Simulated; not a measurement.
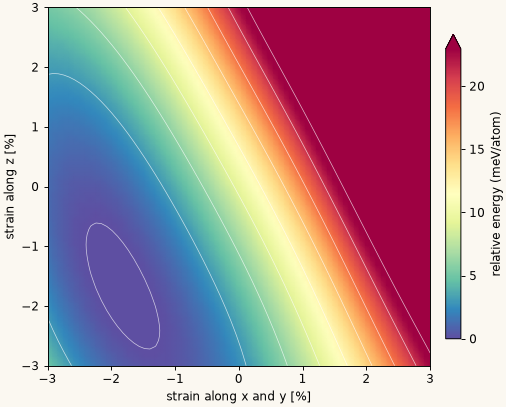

Energy landscape of AgCl (Fm-3m, No. 225; 2 atoms in the cell). The cell is strained homogeneously, by one strain along x and y and another along z, with fractional coordinates fixed (x, y and z along the cube axes). The first coordinate is: strain along x and y; the second: strain along z. The scan uses a 5 × 5 grid. Energies: meV/atom, counted from the lowest grid point. The reference cell is the one listed in the database, not relaxed at this level. All numbers below come from DFT PBEsol, scalar-relativistic, plane waves, PAW. Settings: cutoff 420 eV, k-mesh 8×8×8, gaussian smearing 0.05 eV, no spin polarisation.

In the figure: a smooth colour map with a few white contour lines, one colour for all values above the top of the scale. Between grid points the surface is interpolated. 

**Where are the wells?**

The lowest grid point is at strain along x and y = −1.5 %, strain along z = −1.5 %. No other kind of well shows on this grid. The highest grid point, strain along x and y = 3.0 %, strain along z = 3.0 %, lies 61.8 meV/atom above the lowest. The gap on the k-mesh is 0.7 eV at the lowest point and runs from 0.5 to 0.8 eV over the map.

Grid values (meV/atom):

| strain along z ↓, strain along x and y → | −3.0 | −1.5 | 0.0 | 1.5 | 3.0 |
| --- | --- | --- | --- | --- | --- |
| 3.0 | 5.2 | 10.5 | 22.6 | 40.1 | 61.8 |
| 1.5 | 2.4 | 5.5 | 15.5 | 30.8 | 50.4 |
| 0.0 | 1.2 | 1.9 | 9.5 | 22.6 | 40.0 |
| −1.5 | 1.9 | 0.0 | 5.1 | 15.7 | 30.7 |
| −3.0 | 5.0 | 0.2 | 2.6 | 10.6 | 23.0 |
